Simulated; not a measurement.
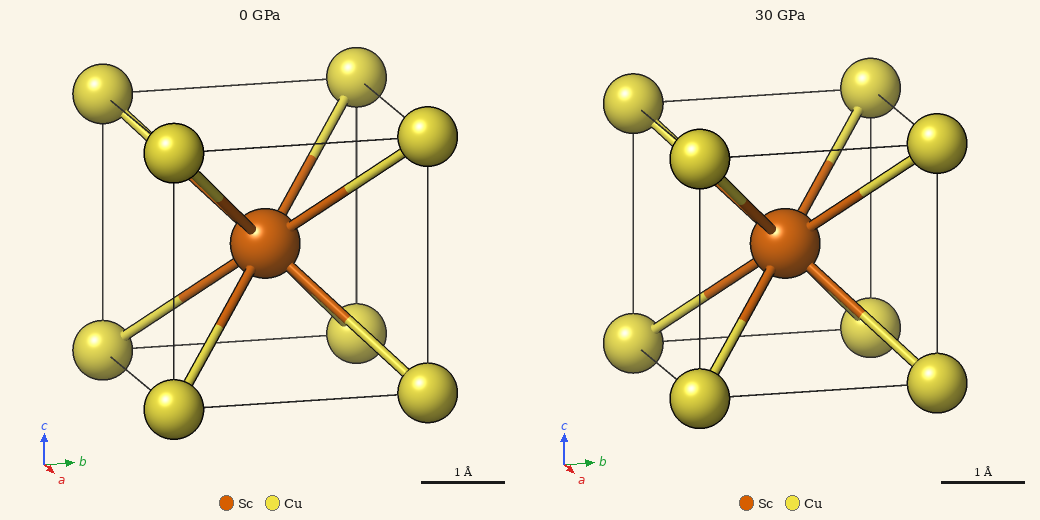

ScCu, caesium chloride (CsCl, B2) type, space group Pm-3m (No. 221), relaxed (cell and atoms) under a series of hydrostatic pressures; the conventional cell is drawn at the lowest and the highest, to one scale (sticks follow a distance rule). The start was a structure as deposited in the Crystallography Open Database.

Alike in all runs: unnamed code; functional PBEsol; potentials built-in PAW; cutoff 420 eV; k mesh 8 × 8 × 8 on the run's cell of 2 atoms; occupations fermi-dirac, width 0.05 eV; no spin polarisation; no spin-orbit coupling.

| pressure (GPa) | volume (Å³/atom) | a (Å) |
| --- | --- | --- |
| 0.0 | 16.518 | 3.209 |
| 2.0 | ? | ? |
| 5.0 | 15.775 | 3.160 |
| 10.0 | 15.170 | 3.119 |
| 20.0 | 14.224 | 3.053 |
| 30.0 | 13.499 | 3.000 |

**Fit a third-order Birch-Murnaghan equation to the rows given and use it to fill in the volume that is left out.**

The fit gives V0 = 16.52 Å³/atom, B0 = 99 GPa and B0′ = 4.0, which puts the volume at 2.0 GPa at 16.20 Å³/atom. The run gave volume 16.199 Å³/atom; a 3.188 Å.

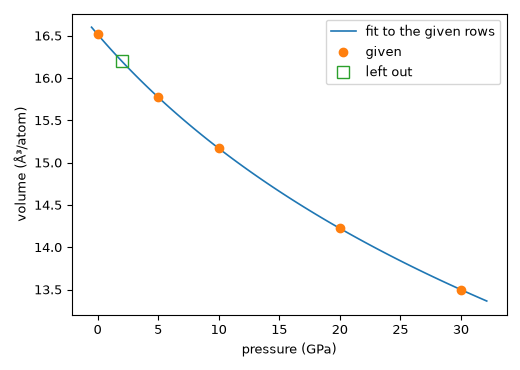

Volume against pressure, with the fit. The structure was kept in its own symmetry, so a change to another phase within this range wouldn't be seen.

Caveat: the plane-wave basis is chosen anew once the cell has moved, so the energies of steps on either side of that aren't comparable.

Cost: 6 timed runs behind this (PBEsol cell relaxation; inputs of 2 atoms) took 3.9 to 4.7 s of wall time each (median 4.2 s), on 2 threads of Arm Neoverse V2. Launch command: `dft run input.yaml --threads 2 --pin off --max-ram 5632MiB --backend cpu --events-out ev --progress --plain --runs-dir out`. The hosts were shared with other jobs. The program was a development build.
